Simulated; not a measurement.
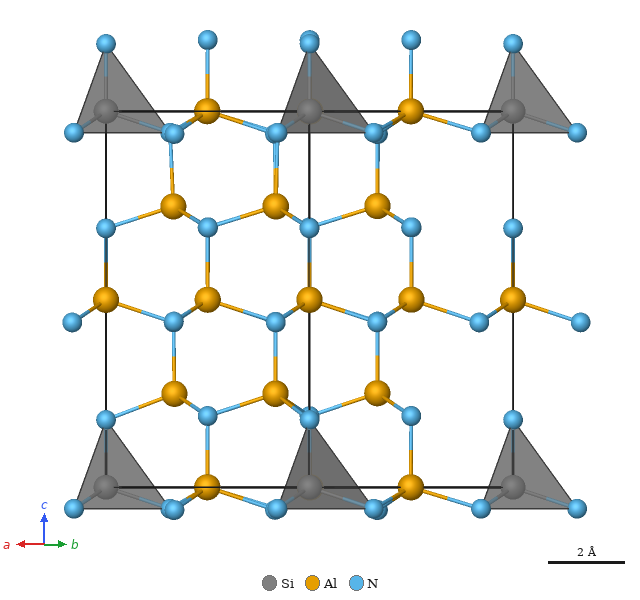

A polyhedral rendering, viewed along [110]. The wireframe shows the cell (the run's own, in a reduced setting). Some neighbours outside the box are added.

Edges and angles: a = 6.23 Å, b = 8.24 Å, c = 9.96 Å, α = 90.00°, β = 90.00°, γ = 100.89°.

The composition is Al$_{23}$SiN$_{24}$.

> Give the coordination environment of Al.

Each Al has four N in a tetrahedral arrangement at about 1.9 to 2.0 Å.

> What does the coordination shell of Si look like?

Each Si has four N in a tetrahedral arrangement at about 1.8 Å.

> Is the bonded network molecular, chain-like, layered or three-dimensional?

The bonds build a three-dimensional framework.

Its origin is a structure as deposited in the Crystallography Open Database, repeated into a supercell with a point defect put in. The atoms were relaxed in a fixed cell with the program, DFT, PBE, plane-wave PAW, scalar-relativistic.

At this level of theory the cell isn't at rest (compressed, at 4 GPa), so its distances can differ from those at equilibrium, the more so the softer the solid.

Timing: the run behind this (48 atoms in its input) took 10 min (wall time) on one thread of Arm Neoverse V1, with a peak memory of 1.4 GiB. The command was `dft run input.yaml --threads 1 --pin off --max-ram 3072MiB --backend cpu --events-out ev --progress --plain --runs-dir out`. The host was shared with other jobs. The program was a development build.
